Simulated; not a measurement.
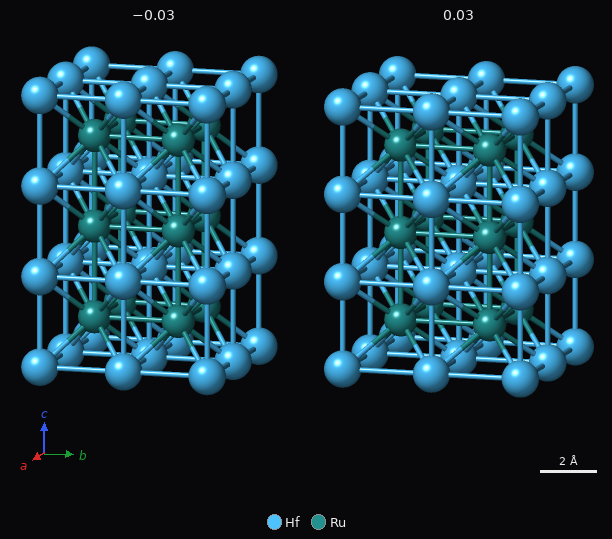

Crystalline HfRu (set up in Pm-3m), under biaxial strain in the a–b plane (c relaxed, atoms fixed by symmetry), with energies (extrapolated to zero smearing) counted from the relaxed crystal, which is the row at zero. The picture shows the first and the last member. Style: ball-and-stick. Shown: the cell of the calculation, repeated 2 × 2 × 3 with one cell outlined, slightly off an axis.

Computed with an electronic-structure code: DFT PBE, scalar-relativistic, plane waves, PAW. (plane-wave cutoff 420 eV; k-point mesh 14 × 14 × 14; occupations gaussian; smearing width 0.1 eV; no spin polarisation; force threshold 0.008 eV/Å)

| strain | energy (meV/atom) | a (Å) | c (Å) |
| --- | --- | --- | --- |
| −0.03 | 41.26 | 3.151 | 3.315 |
| −0.02 | ? | ? | ? |
| −0.01 | 4.39 | 3.216 | 3.268 |
| 0.0 | 0.00 | 3.248 | 3.248 |
| 0.01 | 4.35 | 3.281 | 3.230 |
| 0.02 | 17.32 | 3.313 | 3.213 |
| 0.03 | 38.38 | 3.346 | 3.197 |

Q: Estimate the missing row from the others, and compare with the calculation.

A: A parabola through three neighbouring rows (−0.03, −0.01, 0.0) gives, with Lagrange weights, (0.3333)(41.26) + (1.0000)(4.39) + (−0.3333)(0.00) = 18.14 meV/atom. The calculation gives 17.89 meV/atom (a = 3.183 Å, c = 3.290 Å). The estimate is 0.25 meV/atom too high. From the first member to the last: Hf–Hf 3.151 → 3.346 Å, Ru–Ru 3.151 → 3.346 Å, Ru–Ru 3.315 → 3.197 Å.

The whole series:

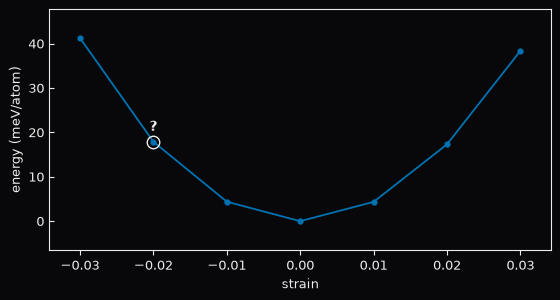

Wall times with 2 atoms in the input, where recorded: PBE single point, 3.4 s; PBE cell relaxation (6 runs), 63 to 69 s each. They ran on one thread (processor not recorded). This isn't a like-for-like benchmark. The program was a development build.
